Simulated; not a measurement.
System: K₂PdCl₄, space group P4/mmm (No. 123).

Structure:
```yaml
crystal:
  lattice:
    - [7.07397, 0.00000, 0.00000]
    - [0.00000, 7.07397, 0.00000]
    - [0.00000, 0.00000, 4.09023]
  atoms:
    - { symbol: K, position: [0.00000, 0.50000, 0.50000] }
    - { symbol: K, position: [0.50000, 0.00000, 0.50000] }
    - { symbol: Pd, position: [0.00000, 0.00000, 0.00000] }
    - { symbol: Cl, position: [0.23175, 0.23175, 0.00000] }
    - { symbol: Cl, position: [0.76825, 0.23175, 0.00000] }
    - { symbol: Cl, position: [0.76825, 0.76825, 0.00000] }
    - { symbol: Cl, position: [0.23175, 0.76825, 0.00000] }
```

Calculation: Born effective charges by linear response at the zone centre, in units of the proton charge, Cartesian axes of the given cell; DFT, r2SCAN, plane waves, PAW. Level: r2SCAN, no spin polarisation.

- periodic directions: 3
- potentials: PAW
- wave cutoff: 500 eV
- k mesh: 4×4×6

Describe the result: the mean Born effective charge of each atom. The cases: K 1; K 2; Pd; Cl 1; Cl 2; Cl 3; Cl 4.

K 1 and K 2 share the largest size, 1.16 e, and the charges add up to 0.00 e. Pd is the most anisotropic: its diagonal components run from 0.02 to 1.14 e. The Born charge xx, in e, is 0.661 for K 1, 1.577 for K 2, 1.139 for Pd, −0.844 for Cl 1, −0.844 for Cl 2, −0.844 for Cl 3 and −0.844 for Cl 4. The Born charge zz, in e, is 1.244 for K 1, 1.244 for K 2, 0.024 for Pd, −0.628 for Cl 1, −0.628 for Cl 2, −0.628 for Cl 3 and −0.628 for Cl 4.

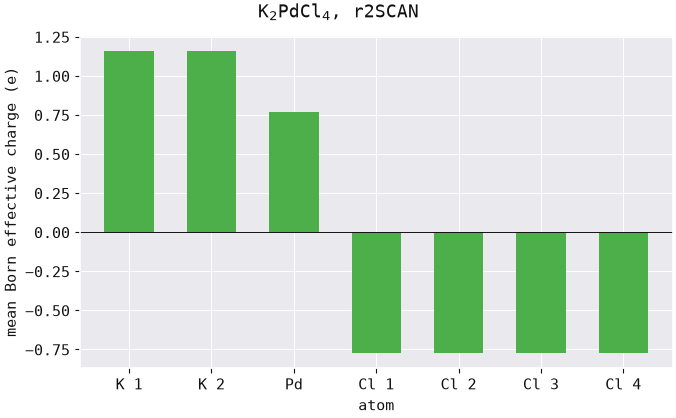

The run behind this (7 atoms in its input) took 3.4 min on 2 threads of AMD EPYC 7R13 (Zen 3), with a peak memory of 3 GiB. Command: `dft run input.yaml --threads 2 --pin off --max-ram 29491MiB --backend cpu --events-out ev --progress --plain --runs-dir out`. The host was shared, so the time is rough. The program was a development build.
